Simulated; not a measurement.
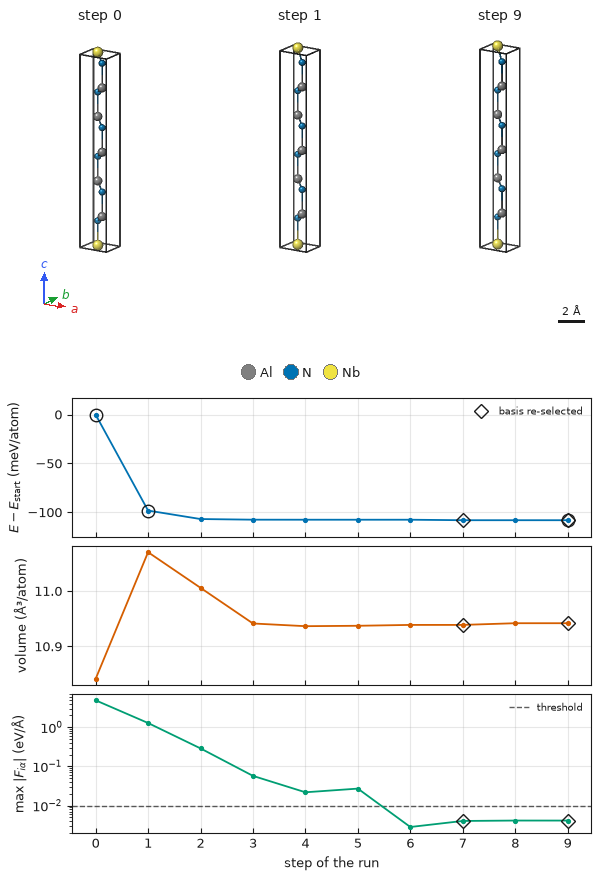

Frames of a relaxation of a crystal of NbAl$_{5}$N$_{6}$ (set up in P3m1), marked on the history of the run. Style: ball-and-stick. Shown: the cell of the calculation, slightly off an axis.

Case: superlattice of 5 and 1 planes along [0 0 1].

All numbers below come from an electronic-structure code, DFT PBEsol, scalar-relativistic, plane waves, PAW. Settings: plane-wave cutoff 420 eV; k-point mesh 12 × 12 × 4; occupations gaussian; smearing width 0.1 eV; no spin polarisation; cell and atoms relaxed; force threshold 0.01 eV/Å; at most 45 steps.

Describe the path.

Answer. After 7 accepted moves (9 points after the start) the energy has fallen by 108 meV per atom. The largest force component goes from 4.9 to 0.0041 eV/Å. Pressure: 7.37 GPa at the start and 0.01 GPa at the end. The SCF was repeated twice at an unchanged geometry on a basis and grid sized afresh for the cell, which shifted the energy by 0.5 meV per atom at most. The largest move relative to the cell is that of an N atom, 0.27 Å along −c. By element the largest moves are N 0.27 Å, Al 0.20 Å, Nb 0.09 Å. The volume changes by +0.9 %, with a = b 3.151 → 3.124 Å (−0.9 %), c 15.129 → 15.534 Å (+2.7 %). Near-neighbour distances that change, for instance: N–Nb 1.926 → 2.131 Å, N–Nb 1.914 → 2.049 Å, Nb–Nb 3.151 → 3.124 Å, Al–N 1.914 → 1.894 Å. Bond angles that change, for instance: Nb–N–Nb 110.8° → 99.3°, N–Nb–N 110.8° → 99.3°, N–Nb–N 108.1° → 118.3°. The space group stays P3m1 (No. 156). Energy changes below include the shifts from bases selected anew. From step 0 to 1: an N atom moves most (0.20 Å), volume +2.1 %, energy −98.2 meV per atom. From step 1 to 9: an N atom moves most (0.08 Å), volume −1.2 %, energy −9.9 meV per atom.

Run time: the PBEsol cell relaxation behind this (12 atoms in its input) took 92 s on 2 threads of Intel Xeon 6975P-C (Granite Rapids), with a peak memory of 0.64 GiB. Launch command: `dft run input.yaml --threads 2 --pin off --max-ram 5120MiB --backend cpu --events-out ev --progress --plain --runs-dir out`. The host was shared, so the time is rough. The program was a development build.
